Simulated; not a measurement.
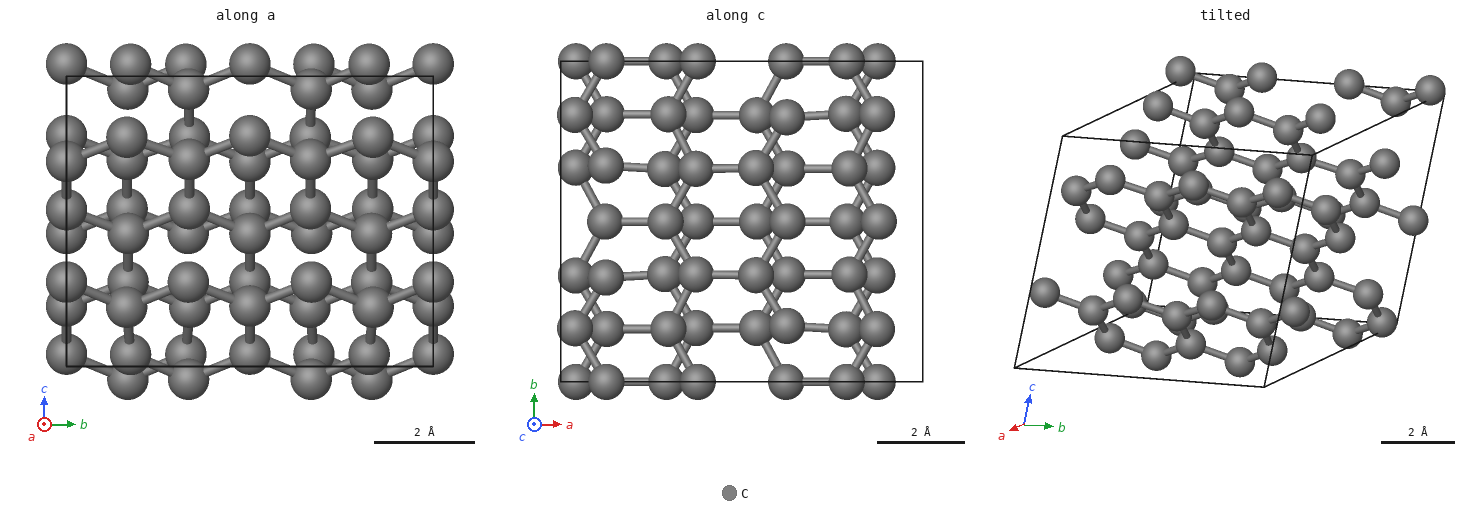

An orthographic ball-and-stick view of the structure, along the a axis, along the c axis and slightly off an axis. Thin lines show the conventional unit cell, with boundary atoms drawn in all their periodic places.

The element is carbon. The atoms follow space group Cm (No. 8); the Bravais lattice is base-centred monoclinic. The cell holds 46 atoms. By contacts within bonding range, the coordination numbers are C 2 to 3 (mean 2.9). The contacts within bonding distance build C layers parallel to (10-1).

The cell started as a structure as deposited in the Crystallography Open Database. Later steps of the study changed the cell or its atoms. The atoms were relaxed in a fixed cell with DFT PBE+D3(BJ), scalar-relativistic, plane waves, PAW.

Timing: the PBE+D3(BJ) relaxation behind this (23 atoms in its input) took 29 s of wall time on 4 threads of Intel Xeon 6975P-C (Granite Rapids), with a peak memory of 0.81 GiB. The host was shared, so the time is rough. The program was a development build.
